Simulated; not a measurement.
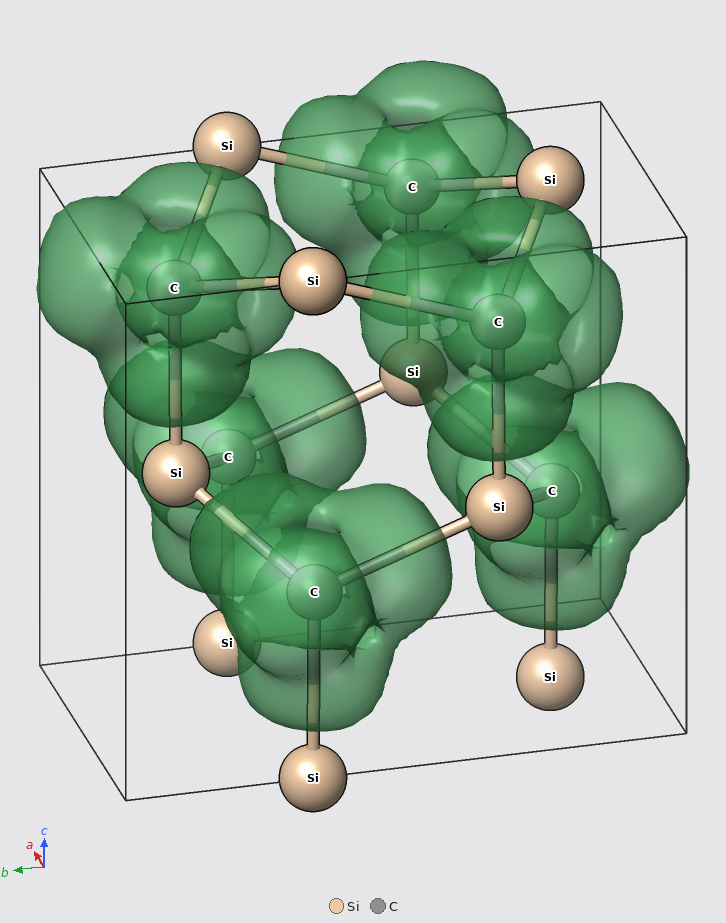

*SiC. Isosurface of the ELF at 0.7 (green), seen at an oblique angle. Core shells and regions of very low density are left out. Sticks mark near contacts.*

Space group Cmc2₁; a cell that goes back to a database of computed crystals (as listed there, or changed since), not necessarily the ambient phase; started from the database structure prototype, which need not be the ambient phase; changed on purpose from its base cell (uniaxial x strain -3.7%); computed pressure about 8 GPa in this cell.

Computed with DFT, HSE06, plane waves, PAW.

Core electrons are frozen (PAW), and the valence fields are smoothed inside the atomic spheres.

**Where are the electrons localised?**

At this value the surface marks out four regions on C in which the atom's valence shell and bonds are merged, counted in one cell of 8 atoms. Regions shared between cells count once. Profiles from the grid: Si–C (1.85 Å): the ELF peaks at about 0.95 between the atoms (a shared electron pair).

**Does the calculation make it a metal, or give it a gap?**

It is gapped, with a Kohn–Sham gap of 2.8 eV at the computed k-points, an upper bound to the gap of this method.

Run time: the HSE06 single point behind this (4 atoms in its input) needed 20 s of wall time on 4 threads of Intel Xeon Platinum 8488C (Sapphire Rapids), with a peak memory of 1.1 GiB. Launch command: `dft run input.yaml --threads 4 --pin off --max-ram 5529MiB --backend cpu --events-out ev --progress --plain --runs-dir out`. The host was shared, so the time is rough. The program was a development build.
